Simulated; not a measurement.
System: Mg$_{2}$P$_{2}$O$_{7}$, space group C2/m, 11 atoms in the cell.

```xyz
11
Lattice="3.2821 4.1873 0.0000 3.2821 -4.1873 0.0000 1.1097 0.0000 -4.4245" Properties=species:S:1:pos:R:3 pbc="T T T"
O     0.0000    0.0000    0.0000
O     1.8513    1.2981   -1.2831
O     5.8226    1.2981   -3.1414
O     5.8226   -1.2981   -3.1414
O     1.8513   -1.2981   -1.2831
Mg    3.8370   -1.6247   -2.2123
Mg    3.8370    1.6247   -2.2123
P     1.5410    0.0000   -0.4646
P     6.1330    0.0000   -3.9599
O     3.5219    0.0000   -3.4423
O     4.1521    0.0000   -0.9822
```

DFT with r2SCAN, PAW plane waves, no spin polarisation, 5×5×6 k mesh, 500 eV cutoff, Fermi-Dirac smearing of 0.05 eV.

Predict the main features of the band structure and density of states. The path is Γ–Y–M–A–Γ–L2–Γ–V2.

The material is gapped. The gap along this path is 4.88 eV and direct: both edges lie at Γ. The top valence level at Γ is a single band, not degenerate (spin aside). The top valence band spans 0.4 eV and the lowest conduction band 1.8 eV. The direct gaps are 6.72 eV at Y, 6.58 eV at M and 7.02 eV at L2.

The atoms aren't at rest in this cell (largest force 5.2 eV/Å), so the relaxed material can differ. The cell is at −14 GPa in this functional.

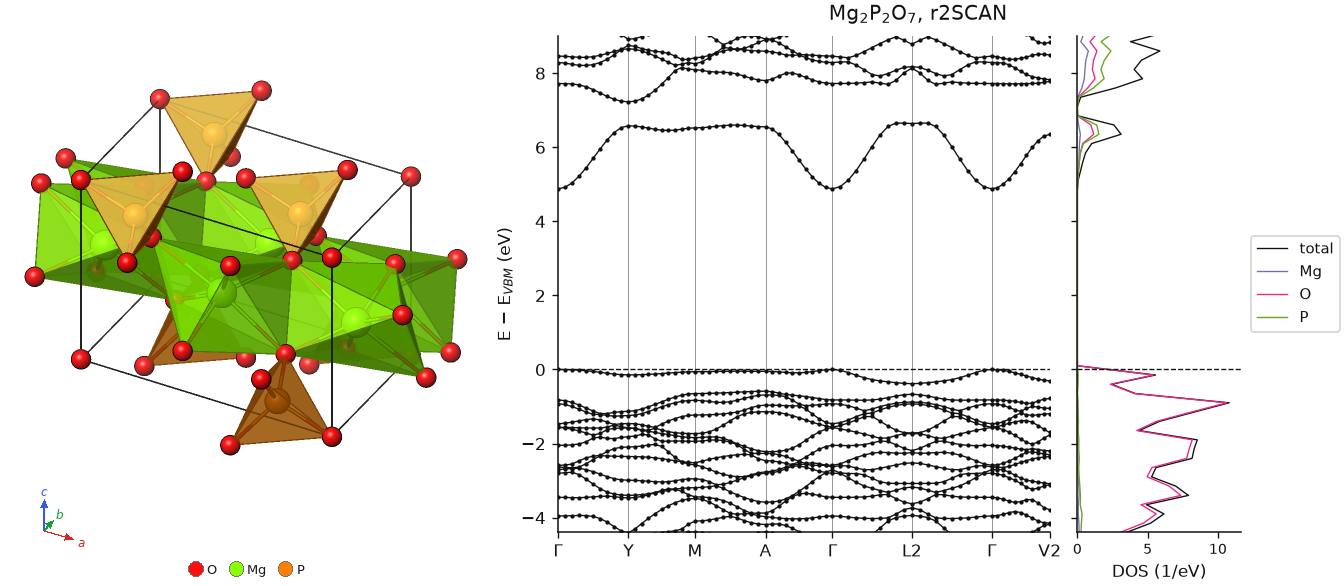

Band structure and density of states, beside the structure. Energies are counted from the top of the valence band. The path runs straight from each named point to the next. The partial curves are projected on Löwdin-orthogonalised atomic shells.

Cost: the run behind this (11 atoms in its input) took 69 s of wall time on one thread of Arm Neoverse V2. Launch command: `dft run input.yaml --threads 1 --pin off --max-ram 2560MiB --backend cpu --events-out ev --progress --plain --runs-dir out`. The host was shared with other jobs. The program was a development build.
